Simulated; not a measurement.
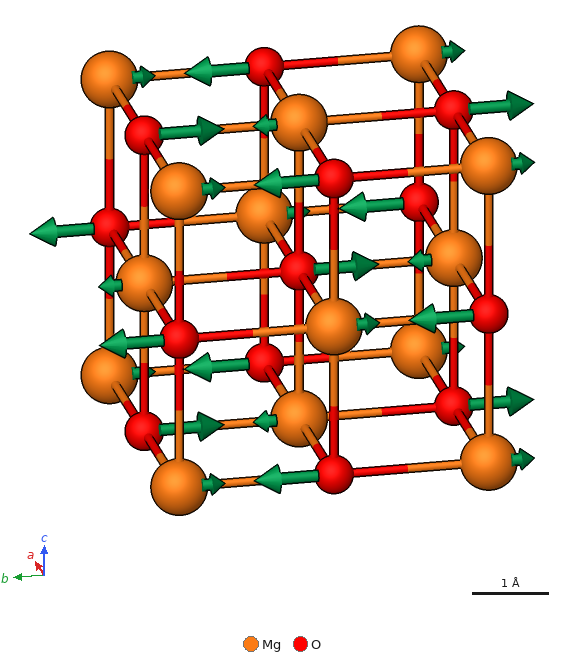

One vibrational mode of crystalline MgO at the zone centre of a doubled cell. The green arrows give the relative displacements of the atoms. The picture is a ball-and-stick view of the conventional cell (2 times the calculation's cell), seen from a free direction. Lengths and directions refer to the drawn axes.

Computed with an electronic-structure code, DFT PBEsol, scalar-relativistic, plane waves, PAW.

Input file:
```yaml
crystal:
  lattice:
    - [0.0, -2.1071057205, -2.1071057205]
    - [0.0, 2.1071057205, -2.1071057205]
    - [4.2142114411, 0.0, 0.0]
  atoms:
    - { symbol: Mg, position: [0.5, 0.5, 0.5] }
    - { symbol: Mg, position: [0.0, 0.0, 0.0] }
    - { symbol: O, position: [0.5, 0.5, 0.0] }
    - { symbol: O, position: [0.0, 0.0, 0.5] }
basis:
  ecutwfc: 420
kpoints:
  mp_grid: { grid: [8, 8, 6] }
hamiltonian:
  xc: pbesol
scf:
  occupations: { method: gaussian, width: 0.05 }
output:
  eigenvalues: true
phonons:
  method: fd
  supercell: [1, 1, 1]
  amplitude: 0.02
  eigenvectors: true
  dielectric: false
```

Run as
```bash
dft run input.yaml --threads 2 --pin off --max-ram 5120MiB --backend cpu --events-out ev --progress --plain --runs-dir out
```

Frequencies are those without the non-analytic (LO–TO) term.

> Give the character and frequency of this mode.

This is a doubly degenerate mode (one member of the set is drawn) at 54.2 meV, level 4 of 5, counted from below (the three translations aside). All motion is along b; atoms of one kind move against one another, with no net shift of any sublattice; it stretches short Mg–O bonds (2.11 Å); the kinetic energy is shared as O 83 %, Mg 17 %. It changes sign from one half of the doubled cell to the other: it belongs to the zone boundary, q = (0, 1/2, 1/2) in the reciprocal vectors of the undoubled cell.

Time and hardware: a run of the PBEsol phonon calculation behind this took 16 s of wall time on 2 threads of Intel Xeon at 2.5 GHz (Skylake/Cascade Lake), with a peak memory of 0.42 GiB. The host was shared, and the program was a development build.
